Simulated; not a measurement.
```xyz
8
Lattice="-3.0920 0.0000 0.0000 0.0000 0.0000 -5.0739 0.0000 -5.3556 0.0000" Properties=species:S:1:pos:R:3 pbc="T T T"
Si   -1.6600   -0.8926   -5.0508
Si   -0.0105   -3.5704   -5.0508
Si   -3.0816   -1.7852   -2.5138
Si   -1.4320   -4.4630   -2.5138
C    -1.5358   -0.8926   -3.1436
C    -2.9887   -3.5704   -3.1436
C    -0.1033   -1.7852   -0.6066
C    -1.5563   -4.4630   -0.6066
```

Space group P2₁; a point of a scan over the structure, not its minimum; not relaxed (largest force 0.8 eV/Å); PAW files of the earlier set (soft_1).

Theory: DFT PBE, scalar-relativistic, plane waves, PAW.

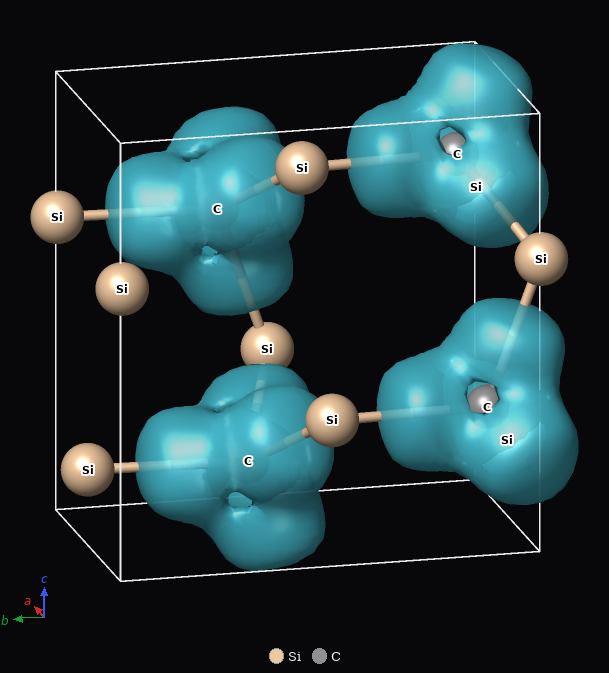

SiC. Isosurface of the ELF at 0.7 (cyan), seen at an oblique angle. Core shells and regions of very low density are left out. Sticks mark near contacts.

Question: Describe the localisation domains.

Answer: At this value the surface marks out four regions on C in which the atom's valence shell and bonds are merged, counted in one cell of 8 atoms. Regions shared between cells count once. Along the contacts the grid gives the following. Si–C (1.88 Å): the ELF peaks at about 0.95 between the atoms, as expected for localised, covalent bonding.

Question: Does the calculation make it a metal, or give it a gap?

Answer: It is gapped, with a Kohn–Sham gap of 2.2 eV at the computed k-points (the band edges may lie off the mesh, which would make the gap smaller).

The PBE single point behind this (8 atoms in its input) took 44 s of wall time on 2 threads of Arm Neoverse N1, with a peak memory of 0.53 GiB. Launch command: `dft run input.yaml --threads 2 --pin off --max-ram 4096MiB --backend cpu --events-out ev --progress --plain --runs-dir out`. The host was shared, so the time is rough. The program was a development build.
